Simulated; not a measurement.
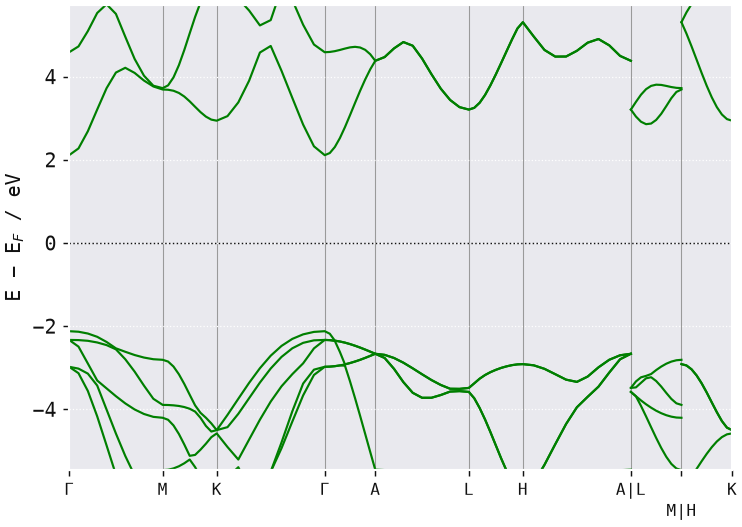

Band structure. Energies are counted from the Fermi level.

Question: Which system does the plot belong to?
A. wurtzite AlN, space group P6_3mc (No. 186), 4 atoms in the cell, relaxed with r2SCAN (a = 3.107 Å, c = 4.979 Å (hexagonal axes)); PBE
B. CdI2-type HfS2, space group P-3m1, 3 atoms in the cell (a = 3.640 Å, c = 6.056 Å (hexagonal axes)); HSE06
C. cubic perovskite-type CsPbCl3, space group Pm-3m (No. 221), 5 atoms in the cell (cubic a = 5.605 Å); LDA+SOC

Answer: A. The bands leave a gap. The gap along this path is 4.23 eV and direct: both edges lie at Γ. The top valence level at Γ is a single band, not degenerate (spin aside). The top valence band spans 2.4 eV and the lowest conduction band 3.2 eV. A hexagonal (primitive) lattice: the path Γ–M–K–Γ–A–L–H–A|L–M|H–K runs through the special points of its Brillouin zone.

Level of theory: PBE, built-in PAW set, no spin polarisation, no spin-orbit coupling, 12×12×6 k mesh, 420 eV cutoff.

LDA, GGA and most meta-GGA functionals understate gaps. The cell is at 5 GPa in this functional.

Timing: 3 timed runs behind this (inputs of 3 to 5 atoms) took 1.3 s to 2.7 min of wall time each, on 2 threads of various AMD EPYC and Intel Xeon processors, plus one NVIDIA H100 GPU for one of the runs. The hosts were shared, and the program was a development build.
